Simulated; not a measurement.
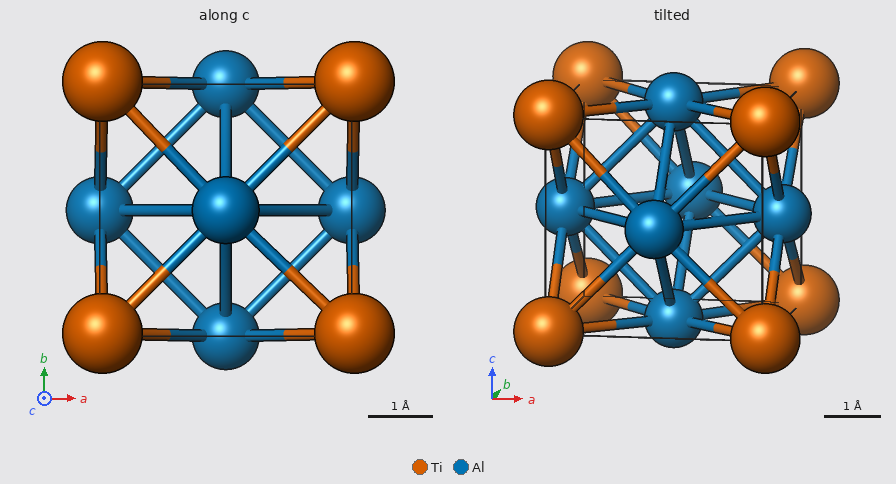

Drawn in the ball-and-stick manner and seen along the c axis and slightly off an axis. The wireframe shows the simulation cell.

This input was run:
```yaml
crystal:
  lattice:
    - [3.9483448106, 0.0, 0.0]
    - [0.0, 3.9483448106, 0.0]
    - [0.0, 0.0, 3.9483448106]
  atoms:
    - { symbol: Ti, position: [0.0109669424, 0.0109669424, 0.0109669424] }
    - { symbol: Al, position: [0.5, 0.5, 0.0] }
    - { symbol: Al, position: [0.5, 0.0, 0.5] }
    - { symbol: Al, position: [0.0, 0.5, 0.5] }
basis:
  ecutwfc: 420
kpoints:
  mp_grid: { grid: [12, 12, 12] }
hamiltonian:
  xc: pbesol
scf:
  occupations: { method: gaussian, width: 0.15 }
output:
  forces: true
  stress: true
  eigenvalues: true
```
Run as:
```sh
dft run input.yaml --threads 1 --pin off --max-ram 2560MiB --backend cpu --events-out ev --progress --plain --runs-dir out
```

Electronic-structure method: DFT PBEsol, scalar-relativistic, plane waves, PAW. Parameters: E_cut = 420 eV, a 12×12×12 sampling of the Brillouin zone, Gaussian smearing of 0.15 eV, no spin polarisation.

### Is the electronic structure metallic or gapped?

No gap: in this calculation bands cross the Fermi level.

### What is the computed pressure?

The computed pressure is 0.2 GPa (compressed: it would expand).

The cell started as a structure listed in the Materials Project. The cell was then strained or its atoms displaced on purpose. It was run through an electronic-structure code as a DFT input.

The PBEsol single point behind this (4 atoms in its input) took 7.3 s on one thread of Intel Xeon 6975P-C (Granite Rapids), with a peak memory of 0.51 GiB. The host was shared, and the program was a development build.
